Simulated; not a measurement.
## Run report: Si4N, geometry relaxation (part 2 of 3)

Continued. System: Si4N (slab, 10 atoms in the cell). Method: DFT PBEsol, scalar-relativistic, plane waves, PAW, no spin polarisation; cutoff 420 eV, 8×6×1 k-mesh, Gaussian smearing of 0.05 eV. The structure derives from an entry of the Crystallography Open Database. The input holds or restrains some coordinates. It belongs to a series of runs on one base structure; here: N2 put at a top Si site.

Geometry of the input (Å; fractional positions):
```
3.8417  0.0000  0.0000
0.0000  5.4330  0.0000
0.0000  0.0000  25.8626
Si 0.5000  0.0000  0.3287
Si 0.0000  0.2500  0.3287
Si 0.0000  0.5000  0.4029
Si 0.5000  0.7500  0.4029
Si 0.5000  0.0046  0.4773
Si 0.0000  0.2454  0.4773
Si 0.0000  0.5107  0.5465
Si 0.5000  0.7393  0.5465
N  0.0000  0.5107  0.6246
N  0.0000  0.5107  0.6671
```

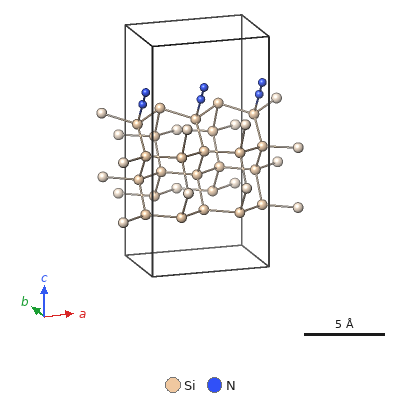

The geometry at step 10 of the log (ball-and-stick view of the 2 × 1 repeat of the cell, with the vacuum cut short, seen slightly off an axis; neighbours outside the cell are drawn fainter).

Log, continued:
```
SCF iter   1: F=—  HF=-5723.992978 eV  |F-HF|=—  |Δ(HF+E_count)|=         —  Δρ=9.98e-3  dr2=2.90e-1  ethr=6.81e-4  p=0.087 e·Å  D=2.92e-2 V/Å  ΔV_dip=-0.76 eV  dr2_dipole=3.27e-3  V_vac-E_F(+/−)=4.17/4.93 eV  ⟨swp⟩=1.1  Hψ=2952  notcnv=0  defer=65
efield: sawtooth ramp at fractional position 0.9779 (handed on by an earlier solve), width 0.0400; the density the first Hamiltonian is built on has a dipole p = 0.087 e·Å; the dipole correction subtracts the counter field D = 2.92e-2 V/Å, which shifts the + side's vacuum level by -0.76 eV against the − side's; the planar-averaged density in the ramp window peaks in size at 1.2e-7 e/Å³
preconditioner: auto → LDOS  [insulator: Δε(μ)=0.065 eV  Ē_g=7.795 eV  σ=0.050 eV  W_gap=0.59  n_scr=46 (ndim 8)  ℏωp=10.1 eV  f_vac=0.564  D(μ)=3.75/eV (n_scr^D=8)  ε∞_Penn≈2.7  β→1.0]
SCF iter   2: F=—  HF=-5723.945631 eV  |F-HF|=—  |Δ(HF+E_count)|=   4.73e-2  Δρ=4.59e-3  dr2=9.76e-2  ethr=6.81e-4  p=0.072 e·Å  D=2.42e-2 V/Å  ΔV_dip=-0.63 eV  dr2_dipole=1.96e-4  V_vac-E_F(+/−)=4.31/4.94 eV  ⟨swp⟩=3.0  Hψ=1194  notcnv=0  defer=65
SCF iter   3: F=—  HF=-5723.910707 eV  |F-HF|=—  |Δ(HF+E_count)|=   3.49e-2  Δρ=5.87e-4  dr2=2.22e-3  ethr=2.32e-4  p=0.075 e·Å  D=2.52e-2 V/Å  ΔV_dip=-0.65 eV  dr2_dipole=4.66e-4  V_vac-E_F(+/−)=4.29/4.94 eV  ⟨swp⟩=2.3  Hψ=1169  notcnv=0  defer=70
SCF iter   4: F=—  HF=-5723.910426 eV  |F-HF|=—  |Δ(HF+E_count)|=   2.81e-4  Δρ=1.61e-4  dr2=2.61e-4  ethr=5.28e-6  p=0.074 e·Å  D=2.48e-2 V/Å  ΔV_dip=-0.64 eV  dr2_dipole=3.89e-5  V_vac-E_F(+/−)=4.29/4.94 eV  ⟨swp⟩=2.4  Hψ=961  notcnv=0  defer=70
SCF iter   5: F=-5723.910373 eV  HF=-5723.910424 eV  |F-HF|=5.10e-5  |Δ(HF+E_count)|=   2.26e-6  Δρ=7.95e-5  dr2=6.09e-5  ethr=2.38e-7  p=0.074 e·Å  D=2.47e-2 V/Å  ΔV_dip=-0.64 eV  dr2_dipole=8.40e-6  V_vac-E_F(+/−)=4.30/4.94 eV  ⟨swp⟩=20.2  Hψ=6762  notcnv=0
SCF 2 converged in 5 iterations: F = -5723.910373 eV  dr2 = 6.09e-5
  greatest PAW one-centre occupation: 0.852 electrons in one spin orbital (limit 2), on the N atom at site 9 (counted from 0), in its partial waves of l = 0
relax step   2: F+E_penalty+E_count = -5723.91037318 eV  Δ(F+E_penalty+E_count) = -2.234e-1 eV  max|allowed force component| = 9.712e-1 eV/Å  Δτ_max = 0.1914 Å  (5 SCF iters, dr2 threshold 1.00e-4 eV, accepted)
[... from here on the SCF iterations and repeated set-up lines of each step are left out, up to the last step ...]
SCF 3 converged in 6 iterations: F = -5724.066414 eV  dr2 = 5.19e-6
relax step   3: F+E_penalty+E_count = -5724.06641397 eV  Δ(F+E_penalty+E_count) = -1.560e-1 eV  max|allowed force component| = 1.240e0 eV/Å  Δτ_max = 0.1948 Å  (6 SCF iters, dr2 threshold 5.89e-5 eV, accepted)
SCF 4 converged in 6 iterations: F = -5724.163976 eV  dr2 = 2.14e-5
relax step   4: F+E_penalty+E_count = -5724.16397576 eV  Δ(F+E_penalty+E_count) = -9.756e-2 eV  max|allowed force component| = 9.303e-1 eV/Å  Δτ_max = 0.2000 Å  (6 SCF iters, dr2 threshold 1.00e-4 eV, accepted)
SCF 5 converged in 7 iterations: F = -5724.262218 eV  dr2 = 9.37e-6
relax step   5: F+E_penalty+E_count = -5724.26221825 eV  Δ(F+E_penalty+E_count) = -9.824e-2 eV  max|allowed force component| = 2.449e-1 eV/Å  Δτ_max = 0.1919 Å  (7 SCF iters, dr2 threshold 1.00e-4 eV, accepted)
SCF 6 converged in 8 iterations: F = -5724.309894 eV  dr2 = 8.37e-7
relax step   6: F+E_penalty+E_count = -5724.30989357 eV  Δ(F+E_penalty+E_count) = -4.768e-2 eV  max|allowed force component| = 3.534e-1 eV/Å  Δτ_max = 0.1949 Å  (8 SCF iters, dr2 threshold 4.15e-6 eV, accepted)
SCF 7 converged in 7 iterations: F = -5724.341201 eV  dr2 = 2.52e-6
relax step   7: F+E_penalty+E_count = -5724.34120074 eV  Δ(F+E_penalty+E_count) = -3.131e-2 eV  max|allowed force component| = 1.165e-1 eV/Å  Δτ_max = 0.2000 Å  (7 SCF iters, dr2 threshold 8.65e-6 eV, accepted)
SCF 8 converged in 7 iterations: F = -5724.362881 eV  dr2 = 1.45e-6
relax step   8: F+E_penalty+E_count = -5724.36288127 eV  Δ(F+E_penalty+E_count) = -2.168e-2 eV  max|allowed force component| = 1.612e-1 eV/Å  Δτ_max = 0.2000 Å  (7 SCF iters, dr2 threshold 1.47e-6 eV, accepted)
SCF 9 converged in 7 iterations: F = -5724.376088 eV  dr2 = 8.14e-7
relax step   9: F+E_penalty+E_count = -5724.37608772 eV  Δ(F+E_penalty+E_count) = -1.321e-2 eV  max|allowed force component| = 2.502e-1 eV/Å  Δτ_max = 0.2000 Å  (7 SCF iters, dr2 threshold 2.82e-6 eV, accepted)
SCF 10 converged in 5 iterations: F = -5724.381526 eV  dr2 = 1.38e-5
relax step  10: F+E_penalty+E_count = -5724.38152643 eV  Δ(F+E_penalty+E_count) = -5.439e-3 eV  max|allowed force component| = 8.115e-1 eV/Å  Δτ_max = 0.1923 Å  (5 SCF iters, dr2 threshold 6.26e-5 eV, accepted)
SCF 11 converged in 5 iterations: F = -5724.386513 eV  dr2 = 5.72e-6
relax step  11: F+E_penalty+E_count = -5724.38651323 eV  Δ(F+E_penalty+E_count) = -4.987e-3 eV  max|allowed force component| = 4.828e-1 eV/Å  Δτ_max = 0.0841 Å  (5 SCF iters, dr2 threshold 1.00e-4 eV, accepted)
SCF 12 converged in 5 iterations: F = -5724.392166 eV  dr2 = 1.37e-5
relax step  12: F+E_penalty+E_count = -5724.39216577 eV  Δ(F+E_penalty+E_count) = -5.653e-3 eV  max|allowed force component| = 8.509e-2 eV/Å  Δτ_max = 0.1426 Å  (5 SCF iters, dr2 threshold 8.25e-5 eV, accepted)
SCF 13 converged in 8 iterations: F = -5724.393378 eV  dr2 = 8.88e-8
relax step  13: F+E_penalty+E_count = -5724.39337830 eV  Δ(F+E_penalty+E_count) = -1.213e-3 eV  max|allowed force component| = 7.957e-3 eV/Å  Δτ_max = 0.0679 Å  (8 SCF iters, accepted)
SCF 14 converged in 9 iterations: F = -5724.392637 eV  dr2 = 8.51e-8
relax step  14: F+E_penalty+E_count = -5724.39263695 eV  Δ(F+E_penalty+E_count) = +7.414e-4 eV  max|allowed force component| = 3.031e-1 eV/Å  Δτ_max = 0.1674 Å  (9 SCF iters, rejected (line search))
SCF 15 converged in 9 iterations: F = -5724.393848 eV  dr2 = 3.21e-8
relax step  15: F+E_penalty+E_count = -5724.39384829 eV  Δ(F+E_penalty+E_count) = -4.700e-4 eV  max|allowed force component| = 9.987e-2 eV/Å  Δτ_max = 0.0817 Å  (9 SCF iters, accepted)
SCF 16 converged in 7 iterations: F = -5724.393906 eV  dr2 = 7.52e-8
relax step  16: F+E_penalty+E_count = -5724.39390619 eV  Δ(F+E_penalty+E_count) = -5.791e-5 eV  max|allowed force component| = 3.289e-2 eV/Å  Δτ_max = 0.0221 Å  (7 SCF iters, accepted)
SCF iter   1: F=—  HF=-5724.394138 eV  |F-HF|=—  |Δ(HF+E_count)|=         —  Δρ=3.79e-4  dr2=2.62e-4  ethr=6.80e-6  p=0.074 e·Å  D=2.48e-2 V/Å  ΔV_dip=-0.64 eV  dr2_dipole=1.45e-5  V_vac-E_F(+/−)=4.32/4.96 eV  ⟨swp⟩=2.0  Hψ=1460  notcnv=0  defer=27
efield: sawtooth ramp at fractional position 0.9779 (handed on by an earlier solve), width 0.0400; the density the first Hamiltonian is built on has a dipole p = 0.074 e·Å; the dipole correction subtracts the counter field D = 2.48e-2 V/Å, which shifts the + side's vacuum level by -0.64 eV against the − side's; the planar-averaged density in the ramp window peaks in size at 1.4e-7 e/Å³
preconditioner: auto → LDOS  [metal: Δε(μ)=0.033 eV  Ē_g=7.873 eV  σ=0.050 eV  W_gap=0.34  n_scr=46 (ndim 8)  ℏωp=10.1 eV  f_vac=0.579  D(μ)=7.21/eV (n_scr^D=30)  β→1.0]
SCF iter   2: F=—  HF=-5724.394099 eV  |F-HF|=—  |Δ(HF+E_count)|=   3.89e-5  Δρ=1.42e-4  dr2=8.92e-5  ethr=6.23e-7  p=0.073 e·Å  D=2.46e-2 V/Å  ΔV_dip=-0.64 eV  dr2_dipole=1.11e-8  V_vac-E_F(+/−)=4.32/4.96 eV  ⟨swp⟩=2.0  Hψ=1004  notcnv=0  defer=27
SCF iter   3: F=—  HF=-5724.393947 eV  |F-HF|=—  |Δ(HF+E_count)|=   1.52e-4  Δρ=2.72e-5  dr2=5.40e-6  ethr=2.12e-7  p=0.074 e·Å  D=2.48e-2 V/Å  ΔV_dip=-0.64 eV  dr2_dipole=1.07e-6  V_vac-E_F(+/−)=4.32/4.96 eV  ⟨swp⟩=2.2  Hψ=868  notcnv=0  defer=27
SCF iter   4: F=—  HF=-5724.393947 eV  |F-HF|=—  |Δ(HF+E_count)|=   1.44e-7  Δρ=7.08e-6  dr2=1.12e-6  ethr=1.29e-8  p=0.074 e·Å  D=2.47e-2 V/Å  ΔV_dip=-0.64 eV  dr2_dipole=4.03e-7  V_vac-E_F(+/−)=4.32/4.96 eV  ⟨swp⟩=2.0  Hψ=789  notcnv=0  defer=27
SCF iter   5: F=—  HF=-5724.393947 eV  |F-HF|=—  |Δ(HF+E_count)|=   8.39e-8  Δρ=4.41e-6  dr2=5.01e-7  ethr=2.67e-9  p=0.074 e·Å  D=2.47e-2 V/Å  ΔV_dip=-0.64 eV  dr2_dipole=1.43e-7  V_vac-E_F(+/−)=4.32/4.96 eV  ⟨swp⟩=2.4  Hψ=730  notcnv=0  defer=27
SCF iter   6: F=-5724.393947 eV  HF=-5724.393947 eV  |F-HF|=4.43e-8  |Δ(HF+E_count)|=   2.75e-8  Δρ=1.90e-6  dr2=6.87e-8  ethr=2.38e-10  p=0.074 e·Å  D=2.47e-2 V/Å  ΔV_dip=-0.64 eV  dr2_dipole=2.48e-8  V_vac-E_F(+/−)=4.32/4.96 eV  ⟨swp⟩=13.9  Hψ=4856  notcnv=0
SCF 17 converged in 6 iterations: F = -5724.393947 eV  dr2 = 6.87e-8
relax step  17: F+E_penalty+E_count = -5724.39394714 eV  Δ(F+E_penalty+E_count) = -4.094e-5 eV  max|allowed force component| = 6.489e-3 eV/Å  Δτ_max = 0.0050 Å  (6 SCF iters, accepted)
WARN: The output density's exchange-correlation potential varies sharply where the density is thin. Do not read a vacuum level from v_tot or v_xc, or from such a field of the output density. On a cell that repeats whose density bears no net charge and no dipole along the vacuum's axis use v_es (v_loc + v_h of the components); under efield.dipole_correction with no amplitude use v_es + v_field, which holds any external_charges[].barrier, or the levels of the report's work_function block, which leave it out; under a non-zero efield.amplitude the vacuum is tilted and has no level; on a cell that repeats and bears such a dipole with no correction it is tilted too, and efield.dipole_correction with no amplitude gives each side of its ramp a level where efield: is served; in a cell that repeats whose density bears a net charge (total_charge, or a fill off its count) it is curved and has none; of a slab under crystal.periodic whose density bears no net charge use v_es, which has a level on each side, short of where the two are joined; of another it falls or rises all the way out and has none; of a slab beside external_charges read slab_vacuum_level instead, which it has where they leave it neutral. The grid or the basis barely resolves most such structure, and the values can differ between equally converged runs; as a rule a tighter scf.convergence.dr2_threshold does not remove it. Where the density itself ripples (under the LDA too) a higher basis.ecutwfc lessens it. The files hold the spikes' plane waves up to the density's cutoff. Files: v_tot_of_output_density and the like, and their columns of v_z.tsv (output.write_potential); v_xc_of_output_density and the like, and their columns of v_comp_z.tsv (output.write_potential_components). Measured: with its Gaussian average of σ = 0.25 Å subtracted twice, the exchange-correlation potential is over 0.1 eV at 65 of the grid points where the equally averaged density (valence and model cores) is under 1e-3 e/Å³, and 0.224 eV at the most among them, at an averaged density of 9.2e-4 e/Å³. The input density's (outcome.potential() and, of a run that writes arrays, v_tot and v_xc) is over 0.1 eV, so measured, at 67 points of its own thin density, 0.223 eV at the most. See output.write_potential in the manual, Limitations
SCF converged after 6 iterations
Free energy (F): -5724.393947 eV
Harris-Foulkes:  -5724.393947 eV  (|F-HF|=4.43e-8)
Internal energy: -5724.384956 eV  (E = F + TS)
E sigma→0 (E₀):  -5724.389452 eV
Entropy (-TS):   -0.008991 eV (-0.899 meV/atom)
Fermi energy:    -0.969032 eV
Dipole field:    D = 0.024580 V/Å  (p = 0.073325 e·Å, saw-weighted, corrected)
Work function:   Φ+ = 4.3224 eV   Φ− = 4.9581 eV
Levels:          The Fermi level and band energies are counted from a zero that moves with the ramp; work functions are not
--- Per-component energies (eV) ---
  E_band       = -314.399470
  E_kinetic    = 567.608845
  E_local      = -14407.699789  (includes V_loc(G=0)·N_el)
  E_nonlocal   = 303.629544
  E_hartree    = 6896.233016
  E_xc         = -547.215571
  E_vxc        = -513.921108  (∫ρ·V_xc dr)
  E_paw        = -4235.139354  (= ΣΔE_a)
  E_vpaw       = -56.938293  (= ΣTr[D̂ρ^β])
  E_aug_tail   = 0.000225  (compensation charges beyond the density's cutoff)
  E_efield     = 0.000901  (sawtooth field / dipole correction)
  E_vefield    = 0.464723  (∫n·V_field dr)
  E_ewald      = 5697.888544
  E_core_change = 0.308683  (= ΣΔE_core)
  E_smearing   = -0.008991  (= −TS)
  E_closure    = 0.000000  (closes the sum)
  Σ components = -5724.393947   (vs F -5724.393947, Δ=0.00e0)
--- Forces (eV/Å), atoms counted from 1 ---
  atom   1  Si     0.00000000     0.53367250     0.38922984
  atom   2  Si     0.00000000    -0.54607060     0.08031033
  atom   3  Si     0.00000000     0.00766396    -0.26707518
  atom   4  Si     0.00000000     0.00362056    -0.20250009
  atom   5  Si     0.00000000     0.00194442    -0.00067219
  atom   6  Si     0.00000000     0.00142974    -0.00055923
  atom   7  Si     0.00000000    -0.00228163     0.00088282
  atom   8  Si     0.00000000     0.00184483    -0.00205212
  atom   9  N      0.00000000     0.00426449    -0.00397186
  atom  10  N      0.00000000    -0.00606060     0.00648930
  max |Σ_I F_I| component: 8.16e-5 eV/Å
--- Band table (eV; the first three rows and the last of 20) ---
  k-point 0: bands = ["-25.3338", "-14.2058", "-12.4642", "-11.1479", "-9.7743", "-9.2536", "-8.9715", "-8.9508", "-8.4481", "-7.9704", "-6.6472", "-4.9489", "-4.6977", "-3.9744", "-3.6690", "-2.9925", "-2.7789", "-2.0748", "-1.8315", "-1.1887", "-0.9301", "-0.4760", "-0.0472", "-0.0123", "0.2010", "0.8378", "1.4552", "1.9790", "2.0042", "2.0188", "2.3954"]
  k-point 1: bands = ["-25.3336", "-14.1971", "-12.3640", "-11.0933", "-9.9115", "-9.6579", "-9.1804", "-8.9484", "-8.3658", "-7.4003", "-6.7833", "-5.1485", "-4.3251", "-3.8319", "-3.5730", "-2.9963", "-2.7280", "-1.9682", "-1.9281", "-1.4536", "-1.0092", "-0.4935", "-0.1070", "0.0927", "0.2642", "0.8884", "1.4267", "1.6008", "1.9281", "2.3025", "2.5879"]
  k-point 2: bands = ["-25.3332", "-14.1802", "-12.0630", "-11.0525", "-10.5304", "-9.9161", "-9.2438", "-8.9435", "-8.4164", "-7.0019", "-6.6089", "-5.3112", "-3.9691", "-3.4891", "-3.2947", "-2.8403", "-2.6071", "-2.2609", "-1.8548", "-1.8455", "-1.1800", "-0.7132", "-0.0455", "0.2575", "0.3402", "0.9247", "1.2665", "1.4372", "1.9375", "2.5829", "2.7146"]
  k-point 19: bands = ["-25.3130", "-13.9292", "-10.2357", "-10.2302", "-9.4409", "-9.2670", "-9.0836", "-8.7926", "-8.3728", "-7.8425", "-7.7634", "-7.7031", "-7.2259", "-4.4428", "-4.4312", "-4.1087", "-4.0021", "-2.9227", "-2.6581", "-2.0785", "-1.0814", "-0.8195", "-0.0889", "-0.0583", "1.3707", "1.5996", "1.9073", "2.4206", "2.5944", "2.9563", "3.1542"]
--- Relaxed structure (17 steps of the walk, 16 accepted, 0 SCFs on fresh bases) ---
  F+E_penalty+E_count = -5724.39394714 eV   max|allowed force component| = 6.489e-3 eV/Å
  atoms:
    - { symbol: Si, position: [0.5, 0.0, 0.32866023279999995] }
    - { symbol: Si, position: [0.0, 0.24999999999999997, 0.32866023279999995] }
    - { symbol: Si, position: [0.0, 0.49999999999999994, 0.40293197089999994] }
    - { symbol: Si, position: [0.5, 0.7499999999999999, 0.40293197089999994] }
    - { symbol: Si, position: [0.5, -0.007767356478886193, 0.4796782503057896] }
    - { symbol: Si, position: [0.0, 0.2397929955780377, 0.47511291115353377] }
    - { symbol: Si, position: [0.0, 0.549599486483487, 0.5393024487327995] }
    - { symbol: Si, position: [0.5, 0.7871177564003012, 0.5605534235096499] }
    - { symbol: N, position: [0.0, 0.3397104943515276, 0.5963998690705822] }
    - { symbol: N, position: [0.0, 0.1891797902826572, 0.6260795746323895] }
```

Trajectory as extended XYZ (Å, eV, eV/Å), 17 frames, from step=1 to step=17:
```
10
Lattice="3.8417 0.0000 0.0000 0.0000 5.4330 0.0000 0.0000 0.0000 25.8626" Properties=species:S:1:pos:R:3:forces:R:3 step=1 energy=-5723.68701
Si    1.9209    0.0000    8.5000    0.0000   0.3499   0.4318
Si    0.0000    1.3583    8.5000    0.0000  -0.3430   0.0047
Si    0.0000    2.7165   10.4209    0.0000   0.0366  -0.0537
Si    1.9209    4.0748   10.4209    0.0000  -0.0269  -0.4112
Si    1.9209    0.0252   12.3440    0.0000  -0.3646  -0.0313
Si    0.0000    1.3330   12.3440    0.0000  -0.4090  -0.2338
Si    0.0000    2.7744   14.1341    0.0000   0.1500  -0.0810
Si    1.9209    4.0169   14.1341    0.0000   0.8262   0.3637
N     0.0000    2.7744   16.1541    0.0000  -0.0148  -2.3131
N     0.0000    2.7744   17.2541    0.0000  -0.2043   2.3241
```

Run time: the PBEsol relaxation behind this (10 atoms in its input) needed 5.9 min of wall time on 2 threads of Intel Xeon Platinum 8488C (Sapphire Rapids), with a peak memory of 0.81 GiB. Command: `dft run input.yaml --threads 2 --pin off --max-ram 5120MiB --backend cpu --events-out ev --progress --plain --runs-dir out`. The host was shared with other jobs. The program was a development build.
